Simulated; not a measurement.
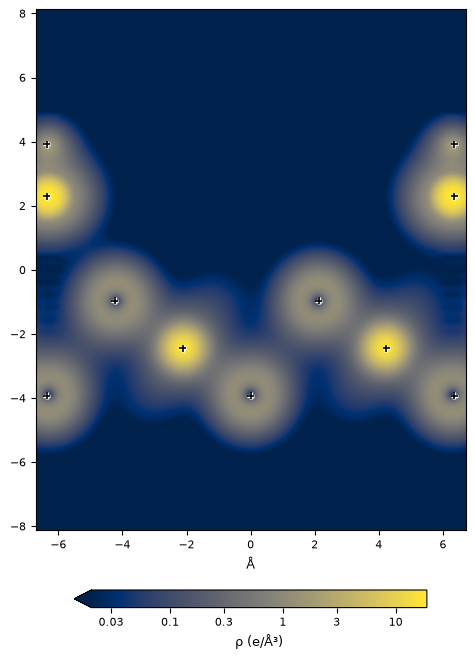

The valence charge density (pseudo) on a plane through atoms (crosses mark nuclei in the plane).

Method: DFT PBE+D3(BJ), scalar-relativistic, plane waves, PAW.

Candidates:
A. Te2AuCl, a = 4.08 Å, b = 11.93 Å, c = 8.63 Å, α = 90.00°, β = 90.00°, γ = 90.00°. Space group Cmcm.
B. Sn4HS8I (slab), a = 7.34 Å, b = 7.34 Å, c = 22.68 Å, α = 90.00°, β = 90.00°, γ = 120.00°. 
C. SnS2 (slab), a = 7.34 Å, b = 7.34 Å, c = 18.96 Å, α = 90.00°, β = 90.00°, γ = 120.00°. 

**Which system is this?**

Candidate B: Sn4HS8I on the (110) plane of the calculation cell, a cut from vacuum to vacuum, which holds S, Sn, I and H. I–H (1.63 Å): ρ is about 1.1 e/Å³ halfway. Sn–S (2.58 Å): the density is about 0.44 e/Å³ at the midpoint.

Cost: 3 timed runs behind this (inputs of 8 to 14 atoms) took 15 s to 4.2 min of wall time each, on 2 threads of Arm Neoverse V1 or Arm Neoverse V2. The hosts were shared, and the program was a development build.
